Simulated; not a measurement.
Consider Cu₂NiSnSe₄.

Space group I-4; spin-polarised. Net moment 1.7 μB in the 8-atom cell of the calculation; other magnetic orders weren't tried. r2SCAN tends to overestimate the moments of metals. The cell comes from a database of computed structures, not from a measurement.

```cif
data_structure
_symmetry_space_group_name_H-M 'P 1'
_symmetry_Int_Tables_number 1
_cell_length_a 5.6408
_cell_length_b 5.6408
_cell_length_c 11.3311
_cell_angle_alpha 90.000
_cell_angle_beta 90.000
_cell_angle_gamma 90.000
_cell_volume 360.54
loop_
_atom_site_label
_atom_site_type_symbol
_atom_site_fract_x
_atom_site_fract_y
_atom_site_fract_z
_atom_site_occupancy
Cu1 Cu 0.00000 0.00000 0.00000 1
Cu2 Cu 0.50000 0.50000 0.50000 1
Cu3 Cu 0.50000 0.00000 0.25000 1
Cu4 Cu 0.00000 0.50000 0.75000 1
Ni1 Ni 0.50000 0.50000 0.00000 1
Ni2 Ni 0.00000 0.00000 0.50000 1
Sn1 Sn 0.00000 0.50000 0.25000 1
Sn2 Sn 0.50000 0.00000 0.75000 1
Se1 Se 0.26173 0.77326 0.38624 1
Se2 Se 0.76173 0.27326 0.88624 1
Se3 Se 0.27326 0.23827 0.11376 1
Se4 Se 0.77326 0.73827 0.61376 1
Se5 Se 0.73827 0.22674 0.38624 1
Se6 Se 0.23827 0.72674 0.88624 1
Se7 Se 0.72674 0.76173 0.11376 1
Se8 Se 0.22674 0.26173 0.61376 1
```

These are results of DFT r2SCAN, scalar-relativistic, plane waves, PAW, not measurements.

What makes up the frontier states of this crystal?

Answer. The calculation finds no gap at the Fermi level (semilocal functionals can close small gaps).
The states at the Fermi level: Ni 3d (45 %), Se 4p (35 %) and Cu 3d (10 %) by Löwdin projection on a minimal orbital set; in space Ni about 45 %, Se about 35 %, Cu about 15 % and Sn little.

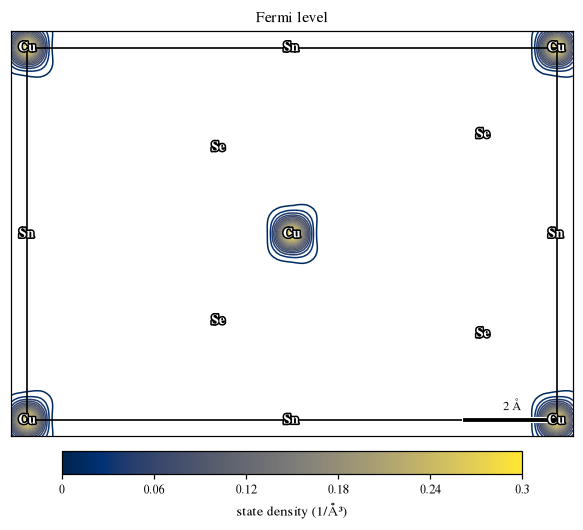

Computed densities of these states (window −0.25 to +0.25 eV about the Fermi level) on the (110) plane of the conventional cell.

Core electrons are frozen (PAW), so the fields are smoothed inside the atomic spheres.

Run times: of two timed runs behind this (inputs of 8 atoms), the shorter took 8.4 min of wall time and the longer 16 min, on 2 threads of Arm Neoverse N1. Launch command: `dft run input.yaml --threads 2 --pin off --max-ram 4096MiB --backend cpu --events-out ev --progress --plain --runs-dir out`. The hosts were shared, so the times are rough. The program was a development build.
